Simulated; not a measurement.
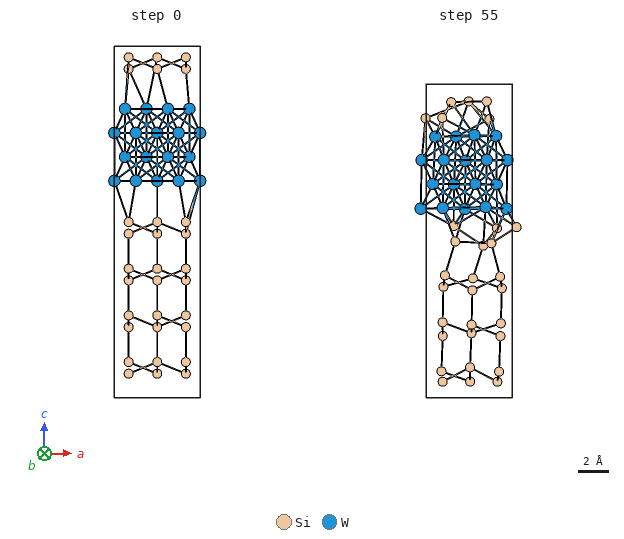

The structure of an interface cell of composition Si15W8 before (left) and after (right) a relaxation, at one scale.

A ball-and-stick model of the cell of the calculation (origin shifted), seen along the b axis.

Case: film shifted by (0, 0) in the plane.

Method: DFT PBE, scalar-relativistic, plane waves, PAW. Settings: plane-wave cutoff 420 eV; k-point mesh 6 × 6 × 2; occupations gaussian; smearing width 0.1 eV; no spin polarisation; cell relaxed at fixed a, b, gamma, alpha, beta; force threshold 0.02 eV/Å; at most 70 steps.

### Describe what moved and what it gained.

The run was cut off at its time limit before it had confirmed the relaxation, so the last structure need not be the relaxed one. The energy falls by 8.677 eV per cell of the calculation in 52 accepted moves (55 points after the start). The largest force component goes from 1.4 to 0.14 eV/Å. Pressure: −3.53 GPa at the start and 3.86 GPa at the end. The line search rejected the trial steps at points 28, 40, 49 of the run, counted from 0. A Si atom moves most relative to the cell: 2.14 Å in a general direction near [3 2 0]. Largest moves by element: Si 2.14 Å, W 0.52 Å. The volume changes by −10.7 %, with a = b unchanged at 6.699 Å, c 23.780 → 21.226 Å (−10.7 %). Some distances before and after: Si–W 5.236 → 2.566 Å, Si–W 4.769 → 2.615 Å, Si–W 4.578 → 2.487 Å, Si–W 4.937 → 2.971 Å. New bonds form: Si–W (3.82 → 2.70 Å), Si–W (3.82 → 2.73 Å), Si–W (3.87 → 2.56 Å), Si–W (3.87 → 2.63 Å). Bonds break: Si–Si (2.37 → 3.66 Å), Si–Si (2.37 → 3.68 Å), Si–Si (2.37 → 3.82 Å). Bond angles that change, for instance: Si–Si–W 105.9° → 174.2°, Si–Si–Si 109.5° → 55.5°, Si–Si–W 120.6° → 73.8°. Cost: 54 min on 8 threads of AMD EPYC 9R45 96-Core Processor (Zen 5), on a shared host, peak memory 11 GiB.
